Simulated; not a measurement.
Structure data:

Space group P2/m (No. 10). a = 5.825 Å, b = 2.998 Å, c = 22.875 Å, α = 90.00°, β = 90.00°, γ = 90.00°
```tsv
atom	site	symmetry	x	y	z
Ge	2n	m	0.8096	0.5000	0.8291
Pt	2m	m	0.4956	0.0000	0.8677
Ge	2n	m	0.1585	0.5000	0.8951
Ge	2m	m	0.6756	0.0000	0.9655
Pt	1b	2/m	0.0000	0.5000	0.0000
```

Describe what this structure looks like.

Answer. Chemical formula Ge2Pt. With Z = 3, the cell contains 6 Ge, 3 Pt. Ge takes three kinds of site: two a cell with two Pt and one Ge in a trigonal pyramidal arrangement (2.52 Å to Pt, 2.53 Å to Ge); two a cell with three Pt and one Ge (2.55 to 2.57 Å to Pt, 2.53 Å to Ge); two a cell with three Pt and one Ge (2.47 to 2.54 Å to Pt, 2.58 Å to Ge). Pt takes two kinds of site: two a cell with five Ge in a distorted square pyramidal arrangement at 2.47 to 2.55 Å; one a cell with six Ge in a distorted octahedral arrangement at 2.54 to 2.57 Å. The contacts within bonding distance build Ge2Pt layers parallel to (001).

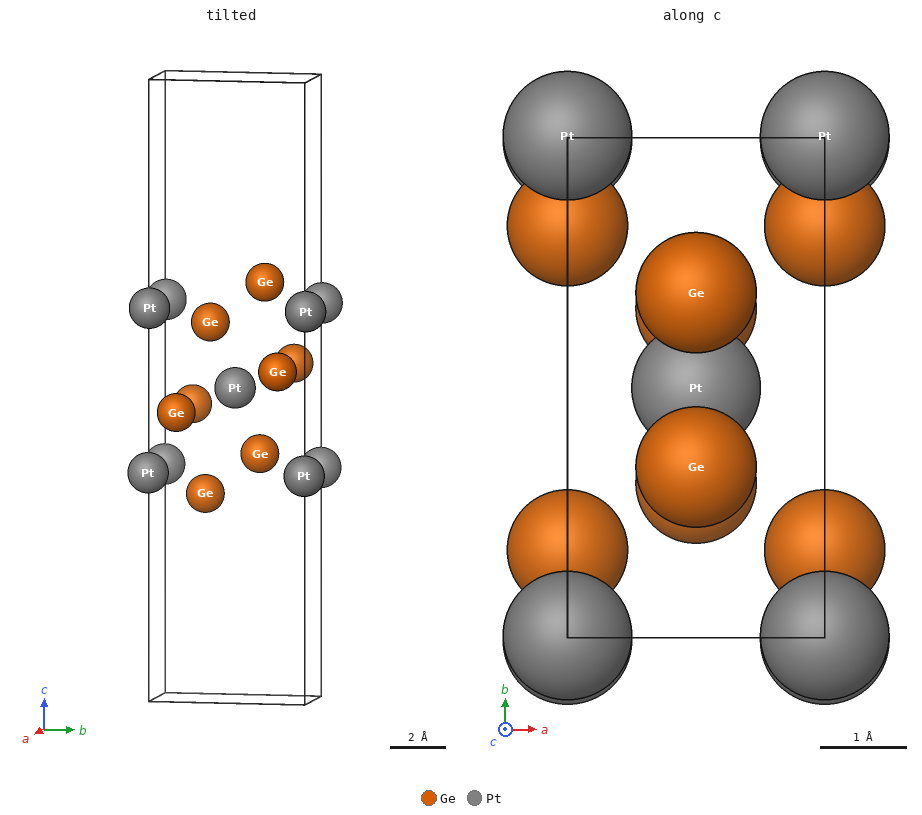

The image is a spheres-only drawing of a crystal, viewed slightly off an axis and along the c axis. The simulation cell is outlined; an atom on or near a face, edge or corner is repeated at each equivalent position. Colours: germanium orange, platinum grey.

Origin of the cell: a structure based on an entry of the Crystallography Open Database, from which, or from its relaxed cell, a slab was cut. The atoms were relaxed in a fixed cell with DFT PBE, scalar-relativistic, plane waves, PAW.

The PBE relaxation behind this (9 atoms in its input) took 5.2 min (wall time) on one thread of Arm Neoverse V2, with a peak memory of 0.96 GiB. The command was `dft run input.yaml --threads 1 --pin off --max-ram 2560MiB --backend cpu --events-out ev --progress --plain --runs-dir out`. The host was shared with other jobs. The program was a development build.
